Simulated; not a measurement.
## Energy of AlNi along a strain of the cell

System: AlNi (2 atoms in the cell).
Method: DFT, PBE, PAW with the program's default frozen-core files, scalar-relativistic, spin-polarised.

The 6 runs differ only in the geometry, by a strain of the cell at fixed fractional positions. Against run 4, the strain is εxx = −0.01 η, εxy = η, εxz = η, εyy = −0.01 η, εyz = η and εzz = −0.01 η. The structure derives from an entry of the Crystallography Open Database.

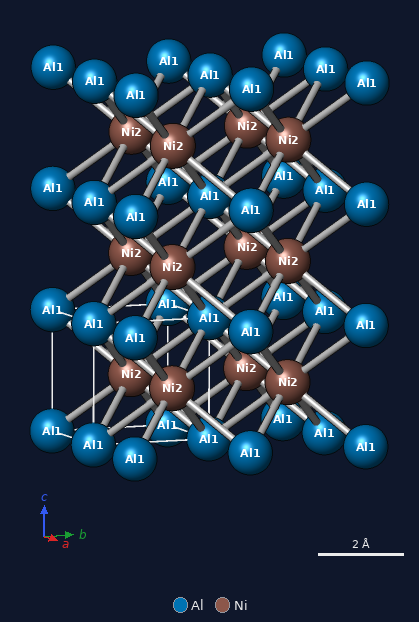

Figure 1. The structure of run 4 (ball-and-stick view of the cell of the calculation, repeated 2 × 2 × 3, seen slightly off an axis; atoms are numbered from 1 in the order of the input).

### Input of run 4
```yaml
crystal:
  lattice:
    - [2.881, 0.014405, 0.014405]
    - [0.014405, 2.881, 0.014405]
    - [0.014405, 0.014405, 2.881]
  atoms:
    - { symbol: Al, position: [0.0, 0.0, 0.0] }
    - { symbol: Ni, position: [0.5, 0.5, 0.5], spin: 1.5 }
magnetization:
  spin_polarized: true
kpoints:
  mp_grid: { grid: [13, 13, 13] }
scf:
  occupations: { method: fermi_dirac, width: 0.05 }
hamiltonian:
  xc: pbe
  pseudopotentials: { kind: paw }
output:
  forces: true
  stress: true
  eigenvalues: true
  efg: { contact_densities: true }
```

Command:
```bash
dft run input.yaml --threads 1 --pin off --max-ram 3072MiB --backend cpu --events-out ev --progress --plain --runs-dir out
```

Run 2 differs from it as follows:
```diff
-    - [2.881, 0.014405, 0.014405]
-    - [0.014405, 2.881, 0.014405]
-    - [0.014405, 0.014405, 2.881]
+    - [2.881, -0.02881, -0.02881]
+    - [-0.02881, 2.881, -0.02881]
+    - [-0.02881, -0.02881, 2.881]
```

### Results, with one run withheld

| run | strain parameter η (%) | free energy per atom, from the lowest run given (meV) | pressure (GPa) |
| --- | --- | --- | --- |
| 1 | −1.9901 | 12.28 | 2.54 |
| 2 | −1.4926 | ? | ? |
| 3 | −0.9951 | 0.06 | 2.02 |
| 4 | 0.0000 | 0.00 | 2.02 |
| 5 | 0.4975 | 4.11 | 2.19 |
| 6 | 0.9951 | 10.70 | 2.46 |

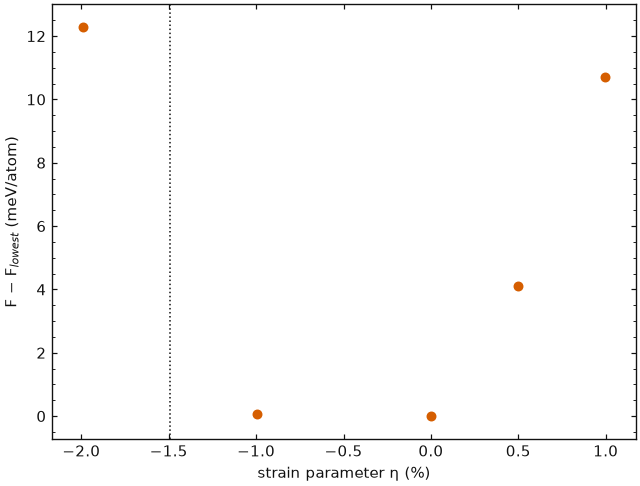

Figure 2. Free energy per atom of the runs given; the dotted line marks run 2.

Estimate the energy of run 2 from the others.

A cubic polynomial in the coordinate, fitted to the 5 runs given, misses them by at most 0.01 meV per atom. With x = η + 0.2985, it reads F = −1.1703 + 2.2853 x + 5.6419 x² − 0.24222 x³ (meV per atom). At run 2 it gives 4.56 meV per atom, and the run itself gives 4.57. The fit has its minimum at η = −0.4985 %.

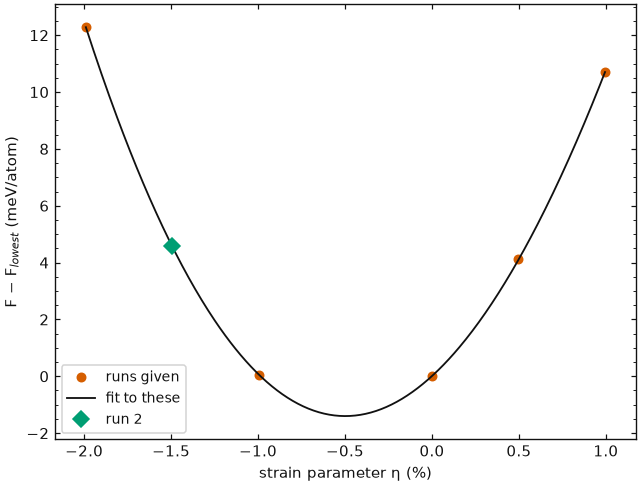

Figure 3. The fit and the withheld run.

### Output, shortened to warnings, some set-up lines, iterations and results (run 2)
```
WARN: the starting moments were not kept: the SCF closed with an absolute magnetisation of 1.6e-6 μB, where they sum to 1.5 μB in size (1 site). That is at most 0.1 of that sum. Measured as dr2_m measures the in/out step, that magnetisation stands 2.5e-12 eV from none, at or under the dr2_threshold of 1.0e-7 eV: it is no larger than a step whose dr2_m would equal this threshold. The system may …
Basis set: ecut = 420 eV, 461 PW (Γ), exchange–correlation on 40×40×40 points (8 copies of the dense FFT grid, shifted against one another)
Symmetry: 12 space group operations
k-points: 231 of 2197
Initial density: superposition of atomic densities (chi_scale 0.1, normalization cell)
[...]
SCF iter   1: F=—  HF=-6377.399526 eV  |F-HF|=—  |Δ(HF+E_count)|=         —  Δρ=1.37e-1 (↑1.37e-1 ↓8.70e-2)  dr2=5.92e-1  dr2_m=2.68e0  M=0.281 μB ∫|m|=0.351 μB  β_m=0.30  …
SCF iter   2: F=—  HF=-6377.289445 eV  |F-HF|=—  |Δ(HF+E_count)|=   1.10e-1  Δρ=1.14e-1 (↑7.55e-2 ↓1.14e-1)  dr2=4.52e-1  dr2_m=1.94e0  M=0.136 μB ∫|m|=0.189 μB  β_m=0.65  …
SCF iter   3: F=—  HF=-6378.459424 eV  |F-HF|=—  |Δ(HF+E_count)|=    1.17e0  Δρ=6.90e-2 (↑6.90e-2 ↓1.99e-2)  dr2=3.82e-1  dr2_m=4.17e-1  M=0.060 μB ∫|m|=0.098 μB  β_m=0.79  …
SCF iter   4: F=—  HF=-6378.536613 eV  |F-HF|=—  |Δ(HF+E_count)|=   7.72e-2  Δρ=1.92e-2 (↑1.92e-2 ↓3.42e-3)  dr2=4.63e-2  dr2_m=2.47e-2  M=-0.009 μB ∫|m|=0.011 μB  β_m=0.78  …
SCF iter   5: F=—  HF=-6378.525034 eV  |F-HF|=—  |Δ(HF+E_count)|=   1.16e-2  Δρ=6.10e-3 (↑5.02e-3 ↓6.10e-3)  dr2=1.98e-2  dr2_m=6.62e-5  M=0.000 μB ∫|m|=0.003 μB  β_m=0.89  …
SCF iter   6: F=—  HF=-6378.523452 eV  |F-HF|=—  |Δ(HF+E_count)|=   1.58e-3  Δρ=1.94e-3 (↑7.61e-4 ↓1.94e-3)  dr2=2.47e-4  dr2_m=3.96e-4  M=0.001 μB ∫|m|=0.003 μB  β_m=0.88  …
SCF iter   7: F=—  HF=-6378.523457 eV  |F-HF|=—  |Δ(HF+E_count)|=   5.46e-6  Δρ=5.02e-4 (↑2.70e-4 ↓5.02e-4)  dr2=1.00e-5  dr2_m=3.26e-5  M=0.000 μB ∫|m|=0.001 μB  β_m=0.94  …
SCF iter   8: F=—  HF=-6378.523483 eV  |F-HF|=—  |Δ(HF+E_count)|=   2.63e-5  Δρ=4.40e-5 (↑4.40e-5 ↓4.73e-6)  dr2=2.89e-7  dr2_m=1.17e-7  M=0.000 μB ∫|m|=0.000 μB  β_m=0.97  …
SCF iter   9: F=—  HF=-6378.523483 eV  |F-HF|=—  |Δ(HF+E_count)|=   4.78e-9  Δρ=6.94e-6 (↑6.94e-6 ↓5.81e-6)  dr2=2.85e-8  dr2_m=1.30e-10  M=-0.000 μB ∫|m|=0.000 μB  β_m=0.99  …
SCF iter  10: F=-6378.523483 eV  HF=-6378.523483 eV  |F-HF|=4.49e-10  |Δ(HF+E_count)|=   1.20e-9  Δρ=9.03e-7 (↑6.63e-7 ↓9.03e-7)  dr2=5.85e-10  dr2_m=5.39e-12  M=0.000 μB …
SCF 1 converged in 10 iterations: F = -6378.523483 eV  dr2 = 5.85e-10
WARN: the starting moments were not kept: the SCF closed with an absolute magnetisation of 1.6e-6 μB, where they sum to 1.5 μB in size (1 site). That is at most 0.1 of that sum. Measured as dr2_m measures the in/out step, that magnetisation stands 2.5e-12 eV from none, at or under the dr2_threshold …
SCF converged after 10 iterations
Magnetization: 0.0000 μB (10.5000 up, 10.5000 down)
Absolute magnetization: 0.0000 μB (∫|ρ↑−ρ↓|, with the PAW one-centre terms)
Spin contamination: 0.0000 ħ² per cell (⟨S²⟩ above its minimum at these occupations)
Per-site moments (μB) at R_I (Å): [(6.203493105840434e-8, 1.0086115068714747), (5.404534135678063e-7, 1.0086115068714747)]
Free energy (F): -6378.523483 eV
Harris-Foulkes:  -6378.523483 eV  (|F-HF|=4.49e-10)
Internal energy: -6378.518461 eV  (E = F + TS)
E sigma→0 (E₀):  -6378.520972 eV
Entropy (-TS):   -0.005023 eV (-2.511 meV/atom)
Fermi energy:    13.982979 eV
--- Per-component energies (eV) ---
  E_band       = -336.158512
  E_kinetic    = 311.090474
  E_local      = -4446.307812  (includes V_loc(G=0)·N_el)
  E_nonlocal   = 647.704325
  E_hartree    = 1913.499567
  E_xc         = -126.301960
  E_vxc        = -140.660623  (∫ρ·V_xc dr)
  E_paw        = -2100.343134  (= ΣΔE_a)
  E_vpaw       = -534.982389  (= ΣTr[D̂ρ^β])
[...]
```

The program warns: starting moments were lost or changed.

Timing: 6 timed runs behind this (inputs of 2 atoms) took 7.7 to 8.2 s of wall time each (median 7.9 s), on one thread of Intel Xeon 6975P-C (Granite Rapids). The hosts were shared, and the program was a development build.
